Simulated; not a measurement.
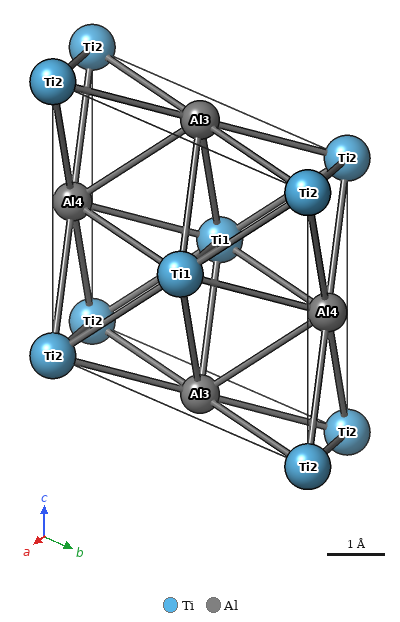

Fig. 1: The input geometry of the first run (ball-and-stick view of the cell of the calculation, seen slightly off an axis; atoms are numbered from 1 in the order of the input). Near neighbours in the crystal (not all of them lie inside the picture): Ti has 8 Al at 2.85 Å and 4 Ti at 2.82 Å; Al has 4 Al at 2.82 Å and 8 Ti at 2.85 Å.

## What a change does: single-point calculation on TiAl

System: TiAl (4 atoms in the cell).
Method of the first run: DFT, PBE, dispersion d3bjatm, plane waves, PAW, no spin polarisation.

The structure derives from an entry of the Crystallography Open Database. Text and figures count atoms from 1; the logs count them from 0 in places.

The input, the first run:
```yaml
crystal:
  lattice:
    - [-2.8220914054, 0.0, 0.0]
    - [0.0, 2.8220914054, 4.076765125]
    - [0.0, 2.8220914054, -4.076765125]
  atoms:
    - { symbol: Ti, position: [1.0, 0.5, 0.5] }
    - { symbol: Ti, position: [1.0, 0.0, 0.0] }
    - { symbol: Al, position: [0.5, 0.5, 0.0] }
    - { symbol: Al, position: [0.5, 0.0, 0.5] }
basis:
  ecutwfc: 420
kpoints:
  mp_grid: { grid: [22, 14, 14] }
hamiltonian:
  xc: pbe
  dispersion: d3bjatm
scf:
  occupations: { method: gaussian, width: 0.15 }
  convergence: { dr2_threshold: 1.0e-06 }
output:
  forces: true
  eigenvalues: true
  stress: true
```

Command:
```bash
dft run input.yaml --threads 2 --pin off --max-ram 5120MiB --backend cpu --events-out ev --progress --plain --runs-dir out
```

Hardware: 2 threads of Intel Xeon @ 2.50GHz (Skylake/Cascade Lake), 189 GiB of memory available, shared host.

Output, shortened to warnings, some set-up lines, iterations and results (the first run):
```
Warning: scf.convergence.dr2_threshold = 1e-6 eV is looser than this run's default, which is 1e-7 eV or tighter. The error in the forces grows as the threshold's square root, so leave the key out unless less accurate forces are enough
Warning: output.stress: scf.convergence.dr2_threshold = 1e-6 eV is looser than the 4e-10 eV advised for a printed stress (1e-10 eV for each atom of the cell: 4). What an SCF threshold leaves in a stress goes as its square root, and in the free energy as the threshold itself, and one threshold admits the most on a small cell: of the crystals measured, under no hybrid functional and no lock of the …
Basis set: ecut = 420 eV, 1289 PW (Γ), exchange–correlation on 40×72×72 points (8 copies of the dense FFT grid, shifted against one another)
Symmetry: 16 space group operations
k-points: 684 of 4312
Initial density: superposition of atomic densities (neutral atoms: chi_scale 0, normalization atom), corrected by the library's trained network
[...]
SCF iter   1: F=—  HF=-6077.748704 eV  |F-HF|=—  |Δ(HF+E_count)|=         —  Δρ=3.58e-3  dr2=6.62e-3  ethr=1.77e-3  ⟨swp⟩=5.3  Hψ=60935  notcnv=0
SCF iter   2: F=—  HF=-6077.747994 eV  |F-HF|=—  |Δ(HF+E_count)|=   7.09e-4  Δρ=1.80e-3  dr2=1.40e-3  ethr=2.21e-5  ⟨swp⟩=1.2  Hψ=18728  notcnv=0
SCF iter   3: F=—  HF=-6077.748020 eV  |F-HF|=—  |Δ(HF+E_count)|=   2.53e-5  Δρ=3.52e-4  dr2=6.35e-5  ethr=4.68e-6  ⟨swp⟩=2.4  Hψ=17243  notcnv=0
SCF iter   4: F=—  HF=-6077.747989 eV  |F-HF|=—  |Δ(HF+E_count)|=   3.05e-5  Δρ=8.06e-5  dr2=2.82e-6  ethr=2.12e-7  ⟨swp⟩=2.0  Hψ=16790  notcnv=0
SCF iter   5: F=-6077.747989 eV  HF=-6077.747989 eV  |F-HF|=9.98e-9  |Δ(HF+E_count)|=   2.92e-7  Δρ=1.46e-5  dr2=9.25e-8  ethr=9.40e-9  ⟨swp⟩=2.5  Hψ=20352  notcnv=0
SCF iter   6: F=-6077.747989 eV  HF=-6077.747989 eV  |F-HF|=2.35e-9  |Δ(HF+E_count)|=   2.19e-8  Δρ=2.77e-6  dr2=4.69e-9  ethr=3.08e-10  ⟨swp⟩=2.2  Hψ=42328  notcnv=0
SCF 1 converged in 6 iterations: F = -6077.747989 eV  dr2 = 4.69e-9
SCF converged after 6 iterations
Free energy (F): -6077.747989 eV
Harris-Foulkes:  -6077.747989 eV  (|F-HF|=2.35e-9)
Internal energy: -6077.706447 eV  (E = F + TS)
E sigma→0 (E₀):  -6077.727218 eV
Entropy (-TS):   -0.041542 eV (-10.386 meV/atom)
Fermi energy:    10.977107 eV
--- Per-component energies (eV) ---
  E_band       = -329.694757
  E_kinetic    = 592.881914
  E_local      = -2155.937008  (includes V_loc(G=0)·N_el)
  E_nonlocal   = 38.213359
  E_hartree    = 924.444630
  E_xc         = -275.475384
  E_vxc        = -303.222703  (∫ρ·V_xc dr)
  E_paw        = -3031.080029  (= ΣΔE_a)
  E_vpaw       = -350.516919  (= ΣTr[D̂ρ^β])
  E_aug_tail   = 0.000252  (compensation charges beyond the density's cutoff)
  E_ewald      = -2168.985857
  E_disp       = -1.768324  (pairwise vdW)
  E_smearing   = -0.041542  (= −TS)
  E_closure    = -0.000000  (closes the sum)
  Σ components = -6077.747989   (vs F -6077.747989, Δ=0.00e0)
--- Forces (eV/Å), atoms counted from 1 ---
  atom   1  Ti     0.00000000    -0.00000000     0.00000000
  atom   2  Ti     0.00000000     0.00000000     0.00000000
  atom   3  Al    -0.00000000     0.00000000     0.00000000
  atom   4  Al    -0.00000000     0.00000000     0.00000000
  max |Σ_I F_I| component: 2.52e-29 eV/Å
--- Stress (GPa, compression-positive) ---
       -4.109680       0.000000       0.000000
        0.000000      -4.116985       0.000000
        0.000000       0.000000      -4.223255
  P = ⅓ Tr σ = -4.1500 GPa (-41.500 kbar)
```

For the second run the input was changed thus:
```diff
-  dispersion: d3bjatm
-  convergence: { dr2_threshold: 1.0e-06 }
```

Predict how the results change.

The total energies belong to different models, so their difference says nothing on which is more stable or more accurate. The pressure goes from −4.15 to 0.03 GPa. The dispersion correction adds attraction between all atoms, which pulls the cell inwards and lowers the pressure. The number of SCF iterations is the same.

Output, shortened to warnings, some set-up lines, iterations and results (the second run):
```
Basis set: ecut = 420 eV, 1289 PW (Γ), exchange–correlation on 40×72×72 points (8 copies of the dense FFT grid, shifted against one another)
Symmetry: 16 space group operations
k-points: 684 of 4312
Initial density: superposition of atomic densities (neutral atoms: chi_scale 0, normalization atom), corrected by the library's trained network
[...]
SCF iter   1: F=—  HF=-6075.980380 eV  |F-HF|=—  |Δ(HF+E_count)|=         —  Δρ=3.58e-3  dr2=6.62e-3  ethr=1.77e-3  ⟨swp⟩=5.3  Hψ=60935  notcnv=0
SCF iter   2: F=—  HF=-6075.979671 eV  |F-HF|=—  |Δ(HF+E_count)|=   7.09e-4  Δρ=1.80e-3  dr2=1.40e-3  ethr=2.21e-5  ⟨swp⟩=1.2  Hψ=18728  notcnv=0
SCF iter   3: F=—  HF=-6075.979696 eV  |F-HF|=—  |Δ(HF+E_count)|=   2.53e-5  Δρ=3.52e-4  dr2=6.35e-5  ethr=4.68e-6  ⟨swp⟩=2.4  Hψ=17243  notcnv=0
SCF iter   4: F=—  HF=-6075.979666 eV  |F-HF|=—  |Δ(HF+E_count)|=   3.05e-5  Δρ=8.06e-5  dr2=2.82e-6  ethr=2.12e-7  ⟨swp⟩=2.0  Hψ=16790  notcnv=0
SCF iter   5: F=-6075.979666 eV  HF=-6075.979666 eV  |F-HF|=9.98e-9  |Δ(HF+E_count)|=   2.92e-7  Δρ=1.46e-5  dr2=9.25e-8  ethr=9.40e-9  ⟨swp⟩=2.5  Hψ=20352  notcnv=0
SCF iter   6: F=-6075.979666 eV  HF=-6075.979666 eV  |F-HF|=2.35e-9  |Δ(HF+E_count)|=   2.19e-8  Δρ=2.77e-6  dr2=4.69e-9  ethr=3.08e-10  ⟨swp⟩=2.5  Hψ=45254  notcnv=0
SCF 1 converged in 6 iterations: F = -6075.979666 eV  dr2 = 4.69e-9
SCF converged after 6 iterations
Free energy (F): -6075.979666 eV
Harris-Foulkes:  -6075.979666 eV  (|F-HF|=2.35e-9)
Internal energy: -6075.938123 eV  (E = F + TS)
E sigma→0 (E₀):  -6075.958895 eV
Entropy (-TS):   -0.041542 eV (-10.386 meV/atom)
Fermi energy:    10.977107 eV
--- Per-component energies (eV) ---
  E_band       = -329.694757
  E_kinetic    = 592.881915
  E_local      = -2155.937012  (includes V_loc(G=0)·N_el)
  E_nonlocal   = 38.213360
  E_hartree    = 924.444632
  E_xc         = -275.475383
  E_vxc        = -303.222703  (∫ρ·V_xc dr)
  E_paw        = -3031.080030  (= ΣΔE_a)
  E_vpaw       = -350.516920  (= ΣTr[D̂ρ^β])
  E_aug_tail   = 0.000252  (compensation charges beyond the density's cutoff)
  E_ewald      = -2168.985857
  E_smearing   = -0.041542  (= −TS)
  E_closure    = -0.000000  (closes the sum)
  Σ components = -6075.979666   (vs F -6075.979666, Δ=0.00e0)
--- Forces (eV/Å), atoms counted from 1 ---
  atom   1  Ti     0.00000000     0.00000000    -0.00000000
  atom   2  Ti     0.00000000    -0.00000000    -0.00000000
  atom   3  Al    -0.00000000     0.00000000     0.00000000
  atom   4  Al    -0.00000000     0.00000000     0.00000000
  max |Σ_I F_I| component: 1.26e-29 eV/Å
--- Stress (GPa, compression-positive) ---
        0.068590       0.000000       0.000000
        0.000000       0.061284       0.000000
        0.000000       0.000000      -0.037383
  P = ⅓ Tr σ = 0.0308 GPa (0.308 kbar)
```

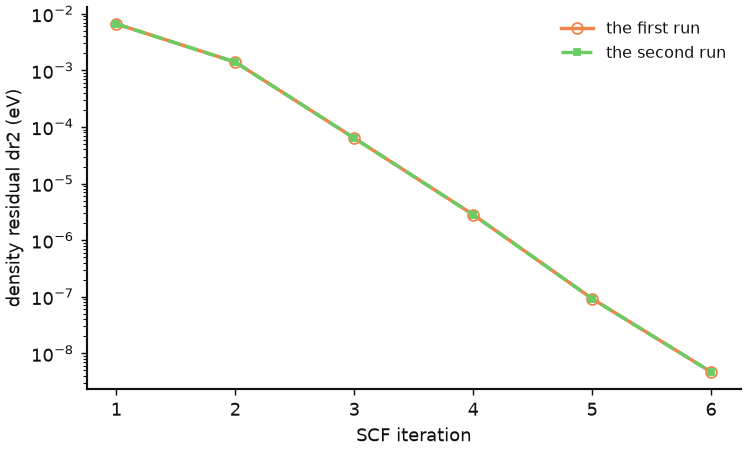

Fig. 2: Convergence of the two runs: density residual dr2 against the SCF iteration. The first run takes 6 iterations in all, and the second run takes 6.

The two runs side by side:

```tsv
quantity	the first run	the second run
outcome	converged	converged
free energy per atom (eV)	−1519.4370	−1518.9949
energy per atom, smearing taken to zero (eV)	−1519.4318	−1518.9897
gap on the mesh (eV)	0.00	0.00
pressure (GPa)	−4.15	0.03
largest force (eV/Å)	0.000	0.000
SCF iterations	6	6
irreducible k-points	684	684
plane waves at Γ	1289	1289
wall time (shared host)	69 s	70 s
```

For the first run: Warnings: the SCF threshold is loose for the printed forces; the SCF threshold is looser than advised for the printed stress.
